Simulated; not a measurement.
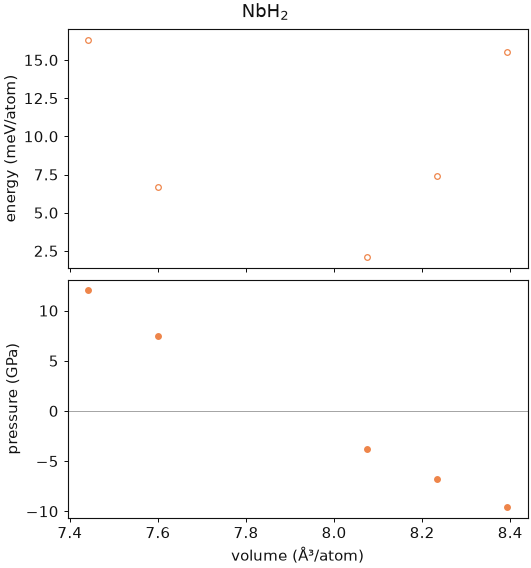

The picture above shows the energy and pressure against volume for NbH₂, space group Fm-3m (No. 225).

Cell as given: a = 3.227 Å, b = 3.227 Å, c = 3.227 Å, α = 60.00°, β = 60.00°, γ = 60.00°; 3 atoms.

Computed with an electronic-structure code: plane-wave DFT, no spin polarisation; energies at scaled volumes of the given cell, shape and fractions fixed, counted from the fit's minimum, third-order Birch-Murnaghan fit. Level: PBE.

k mesh 10×10×10; occupations Fermi–Dirac; smearing width 0.05 eV; potentials built-in PAW; wave cutoff 420 eV; density cutoff 1680 eV.

The points at volume 7.7588 Å³/atom and 7.9172 Å³/atom are left out of the plot. What values does the calculation give there?

| volume (Å³/atom) | energy (meV/atom) | pressure (GPa) |
| --- | --- | --- |
| 7.7588 | 1.42 | 3.32 |
| 7.9172 | 0.03 | −0.41 |

The PBE equation of state behind this (3 atoms in its input) took 6.9 s (wall time) on 2 threads of Arm Neoverse N1. The host was shared, and the program was a development build.
